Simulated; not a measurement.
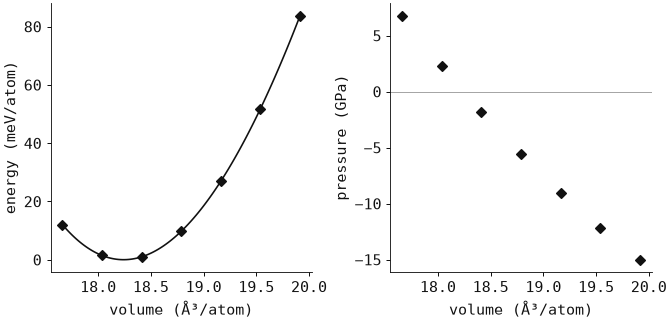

Plotted: energy and pressure against volume for Ta, space group Fm-3m (No. 225).

Cell as given: a = 2.984 Å, b = 2.984 Å, c = 2.984 Å, α = 60.00°, β = 60.00°, γ = 60.00°; 1 atom.

Method: plane-wave DFT, no spin polarisation; energies at scaled volumes of the given cell, shape and fractions fixed, counted from the fit's minimum, third-order Birch-Murnaghan fit. Level: PBEsol.

k mesh 11×11×11; occupations Fermi–Dirac; smearing width 0.05 eV; potentials built-in PAW; wave cutoff 420 eV; density cutoff 1680 eV.

Give the values behind the plot as a table.

```tsv
volume (Å³/atom)	energy (meV/atom)	pressure (GPa)
17.66	12.01	6.79
18.04	1.45	2.29
18.41	0.98	-1.83
18.79	9.76	-5.59
19.16	26.97	-9.03
19.54	51.87	-12.16
19.92	83.78	-15.01
```

Time and hardware: a run of the PBEsol equation of state behind this needed 9.3 s of wall time on one thread of Intel Xeon at 2.3 GHz. The host was shared, and the program was a development build.
